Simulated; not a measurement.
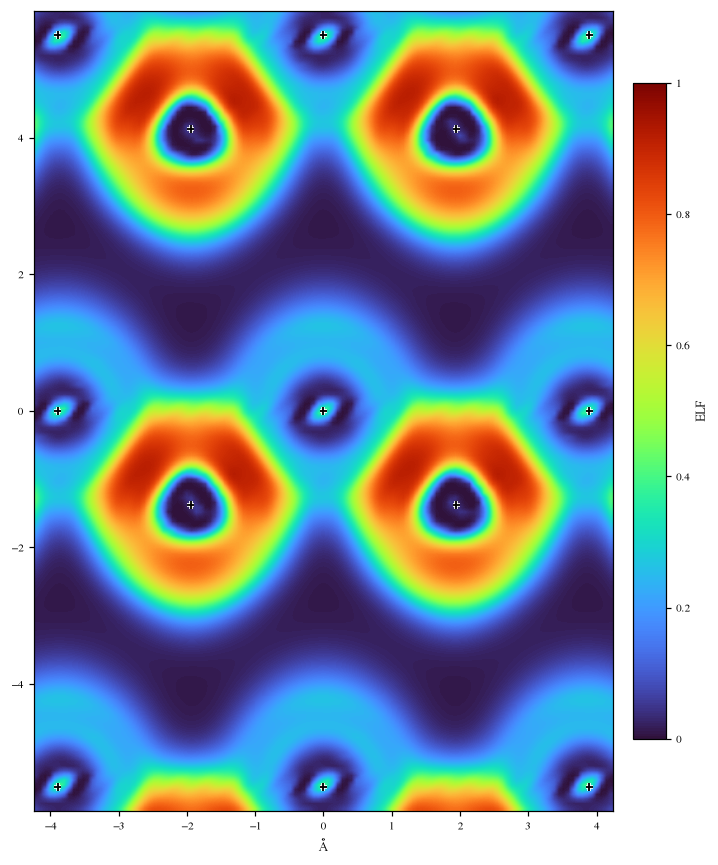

The ELF on a plane through atoms (crosses mark nuclei in the plane).

Computed with an electronic-structure code, DFT PBE, scalar-relativistic, plane waves, PAW.

Candidates:
A. InSb, a = 6.48 Å, b = 6.48 Å, c = 6.48 Å, α = 90.00°, β = 90.00°, γ = 90.00°. Space group F-43m; computed pressure about 3 GPa in this cell.
B. GaP, a = 7.79 Å, b = 7.79 Å, c = 7.79 Å, α = 60.00°, β = 60.00°, γ = 60.00°. Space group F-43m; a cell that goes back to a database of computed crystals (as listed there, or changed since), not necessarily the ambient phase.

Which candidate gave the map?

Candidate B: GaP on the (11̄0) plane of the calculation cell, which holds Ga and P. Ga–P (2.38 Å): the ELF peaks at about 0.90 in the valence shell of P, 0.9 Å from its nucleus, and is about 0.75 at the midpoint.

Run times: of two timed runs behind this (PBE single point), the shorter took 2 s of wall time and the longer 20 s, on 1 to 4 threads of Intel Xeon 6975P-C (Granite Rapids) or Intel Xeon at 2.5 GHz (Skylake/Cascade Lake). Shared hosts; development build.
